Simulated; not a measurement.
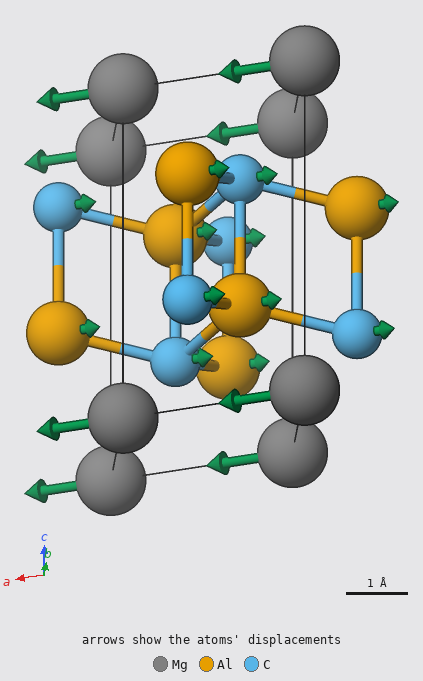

The lowest optical mode of solid MgAl2C2, space group P-3m1 (No. 164), at the zone centre. Displacements are drawn as green arrows; their common scale and sign are arbitrary. The picture is a ball-and-stick view of the cell of the calculation, seen from a free direction. Only the shorter bonds are drawn.

Level of theory: DFT LDA, scalar-relativistic, plane waves, PAW. (plane-wave cutoff 420 eV; k-point mesh 12 × 12 × 6; occupations fixed; no spin polarisation)

Frequencies are those without the non-analytic (LO–TO) term.

Q: Is the structure stable against all modes at this point?

A: Yes: this softest mode has a real frequency, and so have all others here. That speaks for this wave vector alone: the rest of the zone isn't judged here. This is the E_u mode (doubly degenerate; one member of the set is drawn) at 225 cm⁻¹, the lowest optical level, infrared-active by symmetry. The Mg sublattice moves against the C and Al sublattices, along a; the kinetic energy is shared as Mg 76 %, Al 16 %, C 8 %. Its infrared intensity is 11 (D/Å)²/amu for the set.

Cost: a run of the LDA phonon calculation behind this needed 4.3 min of wall time on one thread of Arm Neoverse V2, with a peak memory of 1.4 GiB. Launch command: `dft run input.yaml --threads 1 --pin off --max-ram 3072MiB --backend cpu --events-out ev --progress --plain --runs-dir out`. The host was shared with other jobs. The program was a development build.
